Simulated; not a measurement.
```yaml
crystal:
  lattice:
    - [3.93644, -3.93644, 3.93644]
    - [-7.87287, 0.00000, 3.93644]
    - [0.00000, -3.93644, -7.87287]
  atoms:
    - { symbol: Sr, position: [0.57143, 0.28571, 0.42857] }
    - { symbol: Sr, position: [0.85714, 0.42857, 0.14286] }
    - { symbol: Sr, position: [0.14286, 0.57143, 0.85714] }
    - { symbol: Sr, position: [0.71429, 0.85714, 0.28571] }
    - { symbol: Sr, position: [0.00000, 0.00000, 0.00000] }
    - { symbol: Sr, position: [0.28571, 0.14286, 0.71429] }
    - { symbol: Sr, position: [0.42857, 0.71429, 0.57143] }
    - { symbol: Ti, position: [0.07143, 0.28571, 0.42857] }
    - { symbol: Ti, position: [0.35714, 0.42857, 0.14286] }
    - { symbol: Ti, position: [0.64286, 0.57143, 0.85714] }
    - { symbol: Ti, position: [0.21429, 0.85714, 0.28571] }
    - { symbol: Ti, position: [0.50000, 0.00000, 0.00000] }
    - { symbol: Ti, position: [0.78571, 0.14286, 0.71429] }
    - { symbol: Ti, position: [0.92857, 0.71429, 0.57143] }
    - { symbol: O, position: [0.35714, 0.42857, 0.64286] }
    - { symbol: O, position: [0.64286, 0.57143, 0.35714] }
    - { symbol: O, position: [0.92857, 0.71429, 0.07143] }
    - { symbol: O, position: [0.50000, 0.00000, 0.50000] }
    - { symbol: O, position: [0.78571, 0.14286, 0.21429] }
    - { symbol: O, position: [0.07143, 0.28571, 0.92857] }
    - { symbol: O, position: [0.21429, 0.85714, 0.78571] }
    - { symbol: O, position: [0.21429, 0.35714, 0.28571] }
    - { symbol: O, position: [0.50000, 0.50000, 0.00000] }
    - { symbol: O, position: [0.78571, 0.64286, 0.71429] }
    - { symbol: O, position: [0.35714, 0.92857, 0.14286] }
    - { symbol: O, position: [0.64286, 0.07143, 0.85714] }
    - { symbol: O, position: [0.92857, 0.21429, 0.57143] }
    - { symbol: O, position: [0.07143, 0.78571, 0.42857] }
    - { symbol: O, position: [0.14286, 0.07143, 0.35714] }
    - { symbol: O, position: [0.42857, 0.21429, 0.07143] }
    - { symbol: O, position: [0.71429, 0.35714, 0.78571] }
    - { symbol: O, position: [0.28571, 0.64286, 0.21429] }
    - { symbol: O, position: [0.57143, 0.78571, 0.92857] }
    - { symbol: O, position: [0.85714, 0.92857, 0.64286] }
    - { symbol: O, position: [0.00000, 0.50000, 0.50000] }
```

Space group Pm-3m; a cell that goes back to a database of computed crystals (as listed there, or changed since), not necessarily the ambient phase; computed without spin polarisation.

The calculation used an electronic-structure code, DFT PBE, scalar-relativistic, plane waves, PAW.

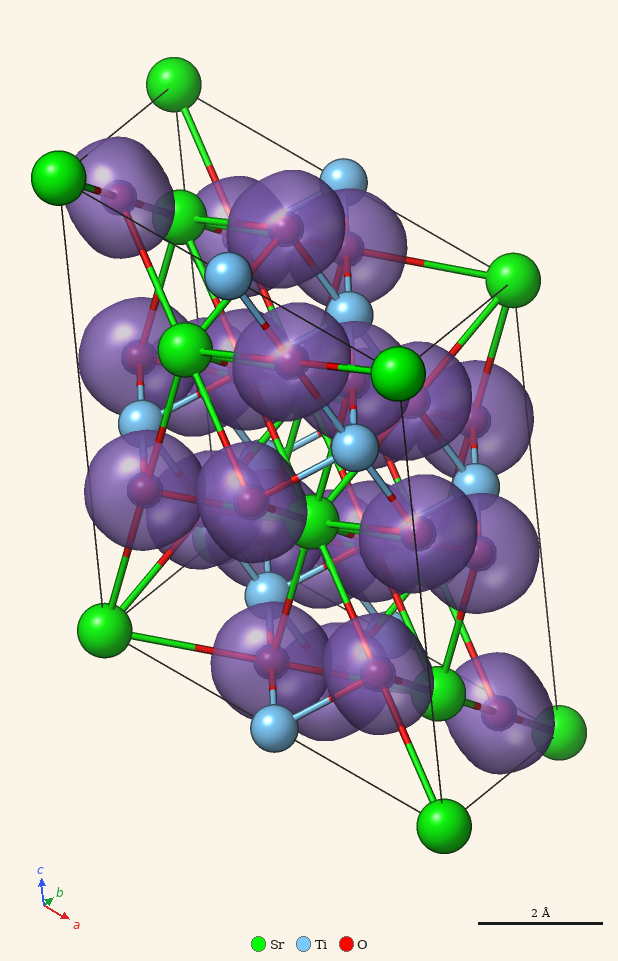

SrTiO3. Isosurface of the electron localisation function at 0.6 (purple), seen slightly off an axis. Core shells and regions of very low density are left out. Sticks mark near contacts.

In a PAW calculation such maps are meaningful between the atoms, not at the nuclei.

Question: Where are the electrons localised?

Answer: The surface consists of 21 regions wrapped around O (the valence shell of each), counted in one cell of 35 atoms. Any copies at cell faces, edges or corners count once. Along the contacts the grid gives the following. Ti–O (1.97 Å): the ELF peaks at about 0.80 in the valence shell of O, 0.6 Å from its nucleus, and is about 0.20 at the midpoint; no shared electron pair shows on this line. Sr–O (2.78 Å): the ELF is about 0.05 at the midpoint; a largely ionic contact.

Question: Does the calculation make it a metal, or give it a gap?

Answer: It is gapped, with a Kohn–Sham gap of 1.9 eV on the k-point mesh (the band edges may lie off the mesh, which would make the gap smaller).

Time and hardware: the PBE single point behind this (35 atoms in its input) needed 7.1 s (wall time) on 8 threads of Arm Neoverse V2, with a peak memory of 2.1 GiB. Command: `dft run input.yaml --threads 8 --pin off --max-ram 16384MiB --backend cpu --events-out ev --progress --plain --runs-dir out`. The host was shared, and the program was a development build.
